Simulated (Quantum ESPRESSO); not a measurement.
# NaTiO2 (R-3m) in Quantum ESPRESSO: further runs, part 2 of 2

Quantum ESPRESSO 7.5. Earlier steps stand in the parts before.

### Step 3. Projected density of states, PBEsol+U

Input file pw.in:

```
&CONTROL
  calculation = 'scf'
  prefix = 'pwscf'
  outdir = './tmp'
  pseudo_dir = './pseudo'
  tprnfor = .true.
  tstress = .true.
  disk_io = 'low'
/
&SYSTEM
  ibrav = 0
  celldm(1) = 8
  nat = 4
  ntyp = 3
  ecutwfc = 45
  ecutrho = 360
  nbnd = 27
  occupations = 'smearing'
  smearing = 'fd'
  degauss = 0.00367493
/
&ELECTRONS
  conv_thr = 8d-10
  electron_maxstep = 120
  mixing_beta = 0.3
/
ATOMIC_SPECIES
Ti    47.8670 ti_pbesol_v1.4.uspp.F.UPF
Na    22.9898 na_pbesol_v1.5.uspp.F.UPF
O     15.9990 o_pbesol_v1.2.uspp.F.UPF
CELL_PARAMETERS alat
  0.3558806527754   0.2054677906754   1.2753396637647
 -0.3558806527754   0.2054677906754   1.2753396637647
  0.0000000000000  -0.4109355813508   1.2753396637647
ATOMIC_POSITIONS crystal
Ti     0.5000000000    0.5000000000    0.5000000000
Na     0.0000000000    0.0000000000    0.0000000000
O      0.2361963900    0.2361963900    0.2361963900
O      0.7638036100    0.7638036100    0.7638036100
K_POINTS automatic
8 8 8 0 0 0
HUBBARD {ortho-atomic}
U Ti-3d 4.0
```

Input file nscf.in:

```
&CONTROL
  calculation = 'nscf'
  prefix = 'pwscf'
  outdir = './tmp'
  pseudo_dir = './pseudo'
  disk_io = 'low'
/
&SYSTEM
  ibrav = 0
  celldm(1) = 8
  nat = 4
  ntyp = 3
  ecutwfc = 45
  ecutrho = 360
  nbnd = 27
  occupations = 'tetrahedra_opt'
/
&ELECTRONS
  conv_thr = 1d-08
  electron_maxstep = 120
  mixing_beta = 0.3
  startingwfc = 'random'
/
ATOMIC_SPECIES
Ti    47.8670 ti_pbesol_v1.4.uspp.F.UPF
Na    22.9898 na_pbesol_v1.5.uspp.F.UPF
O     15.9990 o_pbesol_v1.2.uspp.F.UPF
CELL_PARAMETERS alat
  0.3558806527754   0.2054677906754   1.2753396637647
 -0.3558806527754   0.2054677906754   1.2753396637647
  0.0000000000000  -0.4109355813508   1.2753396637647
ATOMIC_POSITIONS crystal
Ti     0.5000000000    0.5000000000    0.5000000000
Na     0.0000000000    0.0000000000    0.0000000000
O      0.2361963900    0.2361963900    0.2361963900
O      0.7638036100    0.7638036100    0.7638036100
K_POINTS automatic
12 12 12 0 0 0
HUBBARD {ortho-atomic}
U Ti-3d 4.0
```

Input file projwfc.in:

```
&PROJWFC
  prefix = 'pwscf'
  outdir = './tmp'
  filpdos = 'p'
  Emin = -3
  Emax = 22
  DeltaE = 0.05
/
```

Potentials or basis: GBRV 1.5 PBEsol.

The run is started by

```console
OMP_NUM_THREADS=1 mpirun -n 2 pw.x -nk 2 -in pw.in > pw.out
OMP_NUM_THREADS=1 mpirun -n 2 pw.x -nk 2 -in nscf.in > nscf.out
OMP_NUM_THREADS=1 mpirun -n 1 projwfc.x -in projwfc.in > projwfc.out
```

Run time: 2.7 min. Hardware: 2 MPI ranks of Arm Neoverse V2, shared host; peak memory 0.34 GiB.

Results (log left out):

```yaml
Free_energy: -3795.4191 eV
Pressure: -0.5 GPa
Largest_force: 0.060 eV/Å
Band_gap_on_the_k_mesh: none (metal or under the smearing width)
Loewdin_charges: Ti +1.41; Na +0.71; O -0.97 e
```

Forces in eV/Å, atoms in the order of the input:
```
Ti   0.000  0.000  0.000
Na   0.000  0.000  0.000
O    0.000  0.000  0.060
O    0.000  0.000 -0.060
```

Stress tensor (GPa, compression positive):
```
-2.32  0.00  0.00
 0.00 -2.32  0.00
 0.00  0.00  3.21
```

Levels at points of the mesh, in eV from the Fermi level:
| k point | band 14 | band 15 | band 16 | band 17 | band 18 | band 19 | band 20 | band 21 |
| --- | --- | --- | --- | --- | --- | --- | --- | --- |
| (0.00, 0.00, 0.00) | -4.53 | -4.09 | -4.09 | 0.21 | 0.21 | 0.78 | 1.53 | 3.01 |
| (0.00, 0.00, -0.50) | -5.89 | -5.32 | -4.92 | -0.44 | 1.49 | 1.49 | 3.10 | 3.31 |
| (0.00, -0.50, -0.50) | -5.78 | -5.06 | -4.93 | -0.70 | 1.49 | 1.50 | 3.30 | 3.33 |
| (-0.50, -0.50, -0.50) | -5.80 | -4.16 | -4.16 | 0.22 | 0.22 | 0.82 | 3.06 | 3.06 |

States per cell in windows of 0.5 eV (zero at the Fermi level; states under -8 eV left out):
```
from (eV)  total  Ti#1 d wfc4  O#3 p wfc2  O#4 p wfc2  Na#2 s wfc3  Ti#1 s wfc3  O#3 s wfc1
     -8.0   0.69         0.09        0.25        0.25         0.02         0.06        0.00
     -7.5   1.43         0.18        0.54        0.54         0.06         0.07        0.01
     -7.0   1.75         0.17        0.71        0.71         0.03         0.05        0.01
     -6.5   1.50         0.22        0.60        0.60         0.02         0.02        0.00
     -6.0   2.65         0.37        1.10        1.10         0.01         0.01        0.01
     -5.5   1.63         0.07        0.75        0.75         0.01         0.01        0.00
     -5.0   1.75         0.05        0.83        0.83         0.01         0.00        0.00
     -4.5   0.49         0.01        0.23        0.23         0.00         0.00        0.00
     -4.0   0.00         0.00        0.00        0.00         0.00         0.00        0.00
     -3.5   0.00         0.00        0.00        0.00         0.00         0.00        0.00
     -3.0   0.00         0.00        0.00        0.00         0.00         0.00        0.00
     -2.5   0.00         0.00        0.00        0.00         0.00         0.00        0.00
     -2.0   0.00         0.00        0.00        0.00         0.00         0.00        0.00
     -1.5   0.00         0.00        0.00        0.00         0.00         0.00        0.00
     -1.0   0.12         0.10        0.01        0.01         0.00         0.00        0.00
     -0.5   0.82         0.70        0.04        0.04         0.00         0.01        0.00
      0.0   1.28         1.14        0.05        0.05         0.00         0.00        0.00
      0.5   1.28         1.12        0.06        0.06         0.01         0.00        0.00
      1.0   2.31         2.13        0.08        0.08         0.01         0.00        0.00
      1.5   0.07         0.02        0.00        0.00         0.02         0.00        0.01
      2.0   0.58         0.31        0.02        0.02         0.13         0.01        0.03
      2.5   1.30         0.93        0.09        0.09         0.08         0.01        0.03
      3.0   2.32         1.75        0.21        0.21         0.04         0.01        0.03
      3.5   0.14         0.03        0.01        0.01         0.05         0.01        0.01
      4.0   0.20         0.03        0.02        0.02         0.08         0.02        0.01
      4.5   0.34         0.04        0.03        0.03         0.14         0.03        0.01
      5.0   0.48         0.04        0.03        0.03         0.18         0.04        0.01
      5.5   0.50         0.03        0.02        0.02         0.16         0.06        0.01
      6.0   0.43         0.02        0.02        0.02         0.08         0.07        0.00
      6.5   0.45         0.01        0.02        0.02         0.04         0.10        0.00
      7.0   0.88         0.02        0.02        0.02         0.17         0.11        0.00
      7.5   0.77         0.01        0.02        0.02         0.09         0.12        0.00
```

Eigenvalues of the final occupation matrices:
```csv
site,spin,trace,eigenvalues
Ti 1 3d,each,1.09,0.19 0.19 0.23 0.23 0.24
```

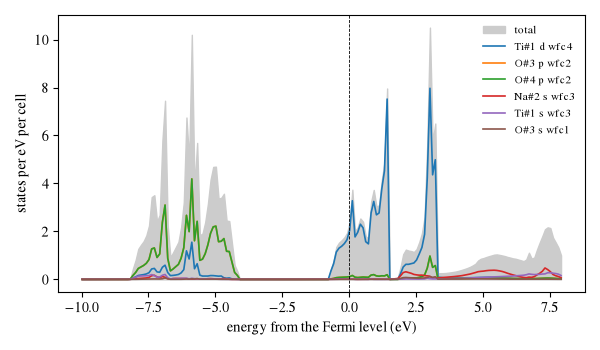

Density of states, up to where the computed bands end.

Caveat: an odd number of electrons without spin polarisation forces a metal; a magnetic or distorted state may lie lower; U without spin polarisation on a metal has little footing.

### Step 4. Projected density of states, PBEsol+U

Edit pw.in of step 3 so:

```diff
@@ -42,2 +42,2 @@
 HUBBARD {ortho-atomic}
-U Ti-3d 4.0
+U Ti-3d 5.0
```

Edit nscf.in of step 3 so:

```diff
@@ -39,2 +39,2 @@
 HUBBARD {ortho-atomic}
-U Ti-3d 4.0
+U Ti-3d 5.0
```

projwfc.in is that of step 3.

The run is started by

```console
OMP_NUM_THREADS=1 mpirun -n 2 pw.x -nk 2 -in pw.in > pw.out
OMP_NUM_THREADS=1 mpirun -n 2 pw.x -nk 2 -in nscf.in > nscf.out
OMP_NUM_THREADS=1 mpirun -n 1 projwfc.x -in projwfc.in > projwfc.out
```

Wall time 2.9 min (2 MPI ranks of Arm Neoverse V2, shared host); peak memory 0.34 GiB.

It converged, with:

- Free energy: -3794.5757 eV
- Pressure: 0.3 GPa
- Largest force: 0.091 eV/Å
- Band gap on the k mesh: none (metal or under the smearing width)
- Loewdin charges: Ti +1.44; Na +0.71; O -0.98 e

Forces in eV/Å, atoms in the order of the input:
```
Ti   0.000  0.000  0.000
Na   0.000  0.000  0.000
O    0.000  0.000  0.091
O    0.000  0.000 -0.091
```

Stress tensor (GPa, compression positive):
```
-1.36  0.00  0.00
 0.00 -1.36  0.00
 0.00  0.00  3.67
```

Levels at points of the mesh, in eV from the Fermi level:
```tsv
k point	band 14	band 15	band 16	band 17	band 18	band 19	band 20	band 21
(0.00, 0.00, 0.00)	-4.63	-4.18	-4.18	0.21	0.21	0.77	1.42	3.02
(0.00, 0.00, -0.50)	-5.95	-5.41	-5.02	-0.44	1.48	1.49	3.09	3.30
(0.00, -0.50, -0.50)	-5.84	-5.15	-5.03	-0.70	1.49	1.50	3.30	3.32
(-0.50, -0.50, -0.50)	-5.90	-4.25	-4.25	0.22	0.22	0.82	3.07	3.07
```

States per cell in windows of 0.5 eV (zero at the Fermi level; states under -8 eV left out):
| from (eV) | total | Ti#1 d wfc4 | O#3 p wfc2 | O#4 p wfc2 | Na#2 s wfc3 | Ti#1 s wfc3 | O#3 s wfc1 |
| --- | --- | --- | --- | --- | --- | --- | --- |
| -8.0 | 0.93 | 0.11 | 0.34 | 0.34 | 0.03 | 0.08 | 0.01 |
| -7.5 | 2.06 | 0.21 | 0.82 | 0.82 | 0.06 | 0.08 | 0.01 |
| -7.0 | 0.94 | 0.10 | 0.38 | 0.38 | 0.02 | 0.02 | 0.01 |
| -6.5 | 2.09 | 0.32 | 0.84 | 0.84 | 0.01 | 0.02 | 0.00 |
| -6.0 | 1.69 | 0.18 | 0.72 | 0.72 | 0.01 | 0.01 | 0.01 |
| -5.5 | 1.95 | 0.07 | 0.90 | 0.90 | 0.01 | 0.01 | 0.00 |
| -5.0 | 1.30 | 0.03 | 0.61 | 0.61 | 0.01 | 0.00 | 0.00 |
| -4.5 | 0.13 | 0.00 | 0.07 | 0.07 | 0.00 | 0.00 | 0.00 |
| -4.0 | 0.00 | 0.00 | 0.00 | 0.00 | 0.00 | 0.00 | 0.00 |
| -3.5 | 0.00 | 0.00 | 0.00 | 0.00 | 0.00 | 0.00 | 0.00 |
| -3.0 | 0.00 | 0.00 | 0.00 | 0.00 | 0.00 | 0.00 | 0.00 |
| -2.5 | 0.00 | 0.00 | 0.00 | 0.00 | 0.00 | 0.00 | 0.00 |
| -2.0 | 0.00 | 0.00 | 0.00 | 0.00 | 0.00 | 0.00 | 0.00 |
| -1.5 | 0.00 | 0.00 | 0.00 | 0.00 | 0.00 | 0.00 | 0.00 |
| -1.0 | 0.20 | 0.17 | 0.01 | 0.01 | 0.00 | 0.00 | 0.00 |
| -0.5 | 0.89 | 0.76 | 0.04 | 0.04 | 0.00 | 0.01 | 0.00 |
| 0.0 | 1.23 | 1.10 | 0.05 | 0.05 | 0.00 | 0.00 | 0.00 |
| 0.5 | 1.34 | 1.17 | 0.07 | 0.07 | 0.01 | 0.00 | 0.00 |
| 1.0 | 1.74 | 1.61 | 0.06 | 0.06 | 0.01 | 0.00 | 0.00 |
| 1.5 | 0.17 | 0.07 | 0.01 | 0.01 | 0.05 | 0.01 | 0.01 |
| 2.0 | 0.58 | 0.32 | 0.02 | 0.02 | 0.13 | 0.01 | 0.03 |
| 2.5 | 1.96 | 1.45 | 0.15 | 0.15 | 0.08 | 0.01 | 0.03 |
| 3.0 | 1.33 | 0.99 | 0.12 | 0.12 | 0.03 | 0.01 | 0.02 |
| 3.5 | 0.16 | 0.03 | 0.02 | 0.02 | 0.05 | 0.01 | 0.01 |
| 4.0 | 0.23 | 0.03 | 0.02 | 0.02 | 0.09 | 0.03 | 0.01 |
| 4.5 | 0.40 | 0.04 | 0.03 | 0.03 | 0.16 | 0.04 | 0.01 |
| 5.0 | 0.51 | 0.04 | 0.03 | 0.03 | 0.19 | 0.05 | 0.01 |
| 5.5 | 0.48 | 0.03 | 0.02 | 0.02 | 0.13 | 0.06 | 0.01 |
| 6.0 | 0.41 | 0.01 | 0.02 | 0.02 | 0.06 | 0.08 | 0.00 |
| 6.5 | 0.53 | 0.01 | 0.02 | 0.02 | 0.07 | 0.10 | 0.00 |
| 7.0 | 1.01 | 0.02 | 0.02 | 0.02 | 0.18 | 0.12 | 0.00 |
| 7.5 | 0.59 | 0.01 | 0.01 | 0.01 | 0.05 | 0.09 | 0.00 |

Eigenvalues of the final occupation matrices:
| site | spin | trace | eigenvalues |
| --- | --- | --- | --- |
| Ti 1 3d | each | 1.07 | 0.19 0.19 0.23 0.23 0.23 |

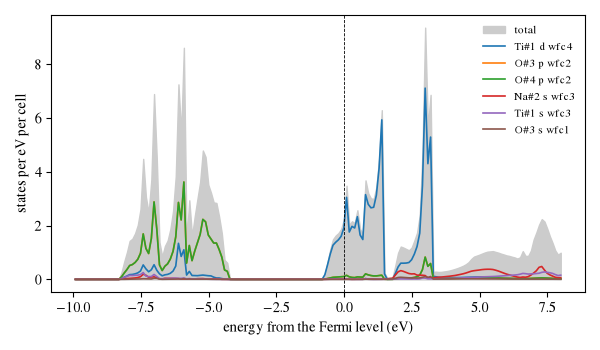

Density of states, up to where the computed bands end.

Caveat: an odd number of electrons without spin polarisation forces a metal; a magnetic or distorted state may lie lower; U without spin polarisation on a metal has little footing.

### Step 5. Overview

```csv
U,gap on the mesh (eV),pressure (GPa),largest force (eV/Å)
Ti d U = 3 eV,none,-1.2,0.03
Ti d U = 4 eV,none,-0.5,0.06
Ti d U = 5 eV,none,0.3,0.09
```

Alike in all rows: task projected density of states; level PBEsol+U; potentials or basis GBRV 1.5 PBEsol; no spin polarisation; cell as given; k mesh 8 × 8 × 8; cutoff (eV) 612; smearing fermi-dirac 0.05 eV.

Every run on the cell as given and a fine mesh finds a metal.

Caveats: an odd number of electrons without spin polarisation forces a metal; a magnetic or distorted state may lie lower; U without spin polarisation on a metal has little footing.

Total energies depend on the potentials used, so only differences within one code and one set of settings carry meaning.
